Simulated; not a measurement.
**Co (slab): density, localisation and related maps**

Input file:

```
crystal:
  lattice:
    - [2.456418903, 0.0, 0.0]
    - [-1.2282094515, 2.1273211723, 0.0]
    - [0.0, 0.0, 22.9389421739]
  atoms:
    - { symbol: Co, position: [0.6666666667, 0.3333333333, 0.3269549199], spin: 1.8 }
    - { symbol: Co, position: [0.3333333333, 0.6666666667, 0.4134750807], spin: 1.8 }
    - { symbol: Co, position: [0.6666666667, 0.3333333333, 0.5], spin: 1.8 }
    - { symbol: Co, position: [0.3333333333, 0.6666666667, 0.5865201609], spin: 1.8 }
    - { symbol: Co, position: [0.6666666667, 0.3333333333, 0.6730450801], spin: 1.8 }
basis:
  ecutwfc: 420
kpoints:
  mp_grid: { grid: [15, 15, 1] }
hamiltonian:
  xc: pbesol
scf:
  occupations: { method: gaussian, width: 0.1 }
output:
  forces: true
  eigenvalues: true
  populations: true
  write_density: true
  write_potential: true
  elf: true
  volumetric_format: npy
magnetization:
  spin_polarized: true
relax:
  adjacent_minimum: "off"
  f_tol: 0.02
  max_steps: 60
efield:
  axis: 3
  dipole_correction: true
  ramp_width: 0.04
checkpoint:
  read: start.run
  write: ck
  compress: false
  write_wavefunctions: false
  write_every: 100000
```

Run with:

```sh
dft run input.yaml --threads 1 --pin off --max-ram 2560MiB --backend cpu --events-out ev --progress --plain --runs-dir out
```

The fields are those of the relaxed geometry.

Spin-polarised.

Computed with DFT PBEsol, scalar-relativistic, plane waves, PAW.

The density is the valence pseudo-density of a PAW calculation; it isn't the true density close to the nuclei.

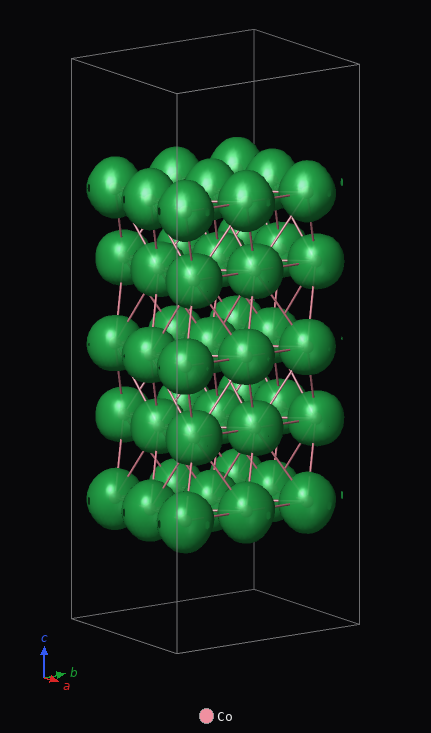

Figure 1. Isosurfaces of the spin density (up minus down) at +0.2 (green) and −0.2 e/Å³ (red), seen slightly off an axis. Sticks mark near contacts.

> Which atoms carry the moments, and with what signs?

The spin density sits on Co: +1.7 μB (×5) in one cell of 5 atoms: parallel moments (a ferromagnetic arrangement) in this solution. The cell of the calculation (5 atoms) carries 8.3 μB of net spin moment. Only one sign reaches the isovalue.

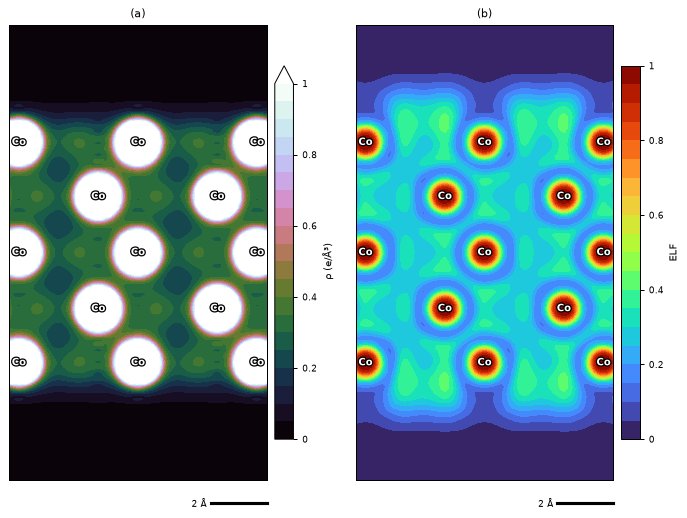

Figure 2. (a) valence pseudo-density; (b) electron localisation function on the (110) plane of the calculation cell, a cut from vacuum to vacuum.

> What does the map show?

- Atoms in the plane: Co.
- Co–Co (2.40 Å): ρ at the midpoint is about 0.4 e/Å³; the ELF is about 0.25 at the midpoint: no shared electron pair shows on this line.
- Co–Co (2.46 Å): ρ is about 0.36 e/Å³ halfway; the ELF is about 0.25 at the midpoint (no localised pair shows between them).
- The density dies away to nearly zero in the vacuum.
- The features right at Co lie inside the PAW spheres, where the map follows smoothed inner orbitals and isn't to be read closely.

> Metal or insulator at this level of theory?

It has no gap at the Fermi level in this calculation.

Time and hardware: the PBEsol relaxation behind this (5 atoms in its input) needed 8.2 min of wall time on one thread of Intel Xeon at 2.5 GHz (Skylake/Cascade Lake), with a peak memory of 0.57 GiB. The host was shared, so the time is rough. The program was a development build.
